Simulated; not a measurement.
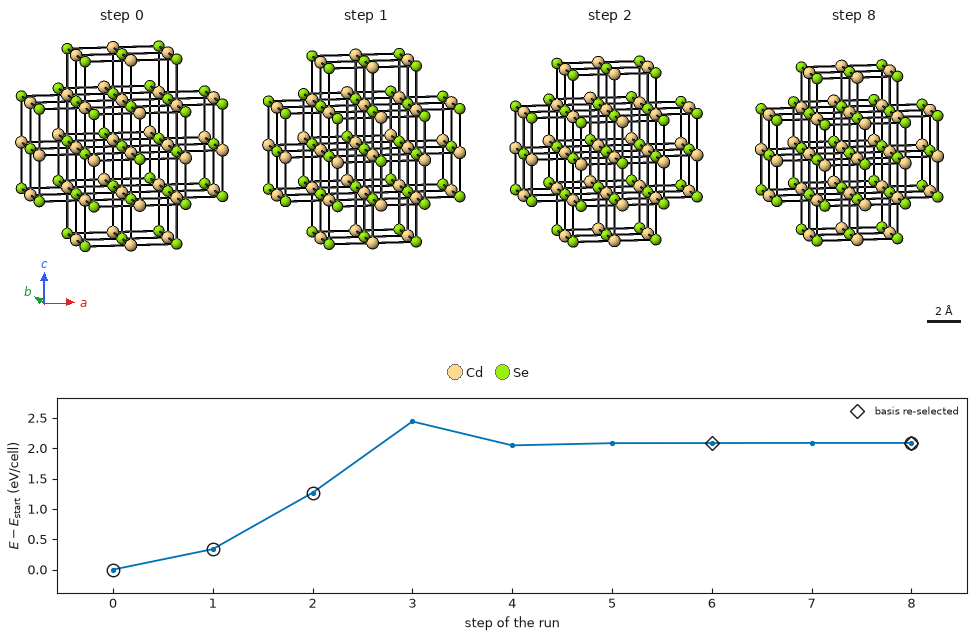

Frames of a relaxation of solid CdSe (set up in Fm-3m) (coarse preliminary run), marked on the history of the run. A ball-and-stick model of the conventional cell (4 times the calculation's cell), seen slightly off an axis. Lengths and directions refer to the drawn axes.

Case: input drawn at random.

Level of theory: DFT PBEsol, scalar-relativistic, plane waves, PAW. (plane-wave cutoff 420 eV; occupations tetrahedron; no spin polarisation; cell and atoms relaxed; force threshold 0.007 eV/Å; at most 10 steps)

> What happens along the run?

No atom moves by more than 0.005 Å relative to the cell. The volume changes by −32.3 %, with a = b = c 5.748 → 5.046 Å (−12.2 %). Among the contacts that change: Cd–Se 2.874 → 2.523 Å. The space group stays Fm-3m (No. 225). The energy rises by 2.088 eV per cell of the calculation in 6 accepted moves (8 points after the start). With the target pressure of 60 GPa, the enthalpy E + pV changes by −3.661 eV per cell of the calculation. All forces vanish by symmetry, so only the cell relaxes. The pressure goes from 1.40 to 60.00 GPa. At 2 points the geometry stayed and the basis and grid were re-selected for the new cell (energy shift of 2.1 meV per cell of the calculation at most each time). The run took about 13 core-seconds on a shared host. Energy changes below include the shifts from bases selected anew. From step 0 to 1: volume −13.9 %, energy +0.337 eV per cell of the calculation. From step 1 to 2: volume −14.6 %, energy +0.929 eV per cell of the calculation. From step 2 to 8: volume −7.9 %, energy +0.821 eV per cell of the calculation.

```json
{"step": "0", "E − E(0), meV/atom": "0.00", "pressure, GPa": "1.40", "volume, Å³/atom": "23.738", "note": ""}
{"step": "1", "E − E(0), meV/atom": "168.71", "pressure, GPa": "13.04", "volume, Å³/atom": "20.433", "note": ""}
{"step": "2", "E − E(0), meV/atom": "633.26", "pressure, GPa": "38.93", "volume, Å³/atom": "17.449", "note": ""}
{"step": "3", "E − E(0), meV/atom": "1220.76", "pressure, GPa": "69.07", "volume, Å³/atom": "15.603", "note": ""}
{"step": "4", "E − E(0), meV/atom": "1023.72", "pressure, GPa": "59.07", "volume, Å³/atom": "16.116", "note": ""}
{"step": "5", "E − E(0), meV/atom": "1041.93", "pressure, GPa": "60.00", "volume, Å³/atom": "16.065", "note": ""}
{"step": "6", "E − E(0), meV/atom": "1042.96", "pressure, GPa": "59.95", "volume, Å³/atom": "16.065", "note": "same geometry, new basis"}
{"step": "7", "E − E(0), meV/atom": "1043.95", "pressure, GPa": "60.00", "volume, Å³/atom": "16.063", "note": ""}
{"step": "8", "E − E(0), meV/atom": "1043.95", "pressure, GPa": "60.00", "volume, Å³/atom": "16.063", "note": "same geometry, new basis"}
```
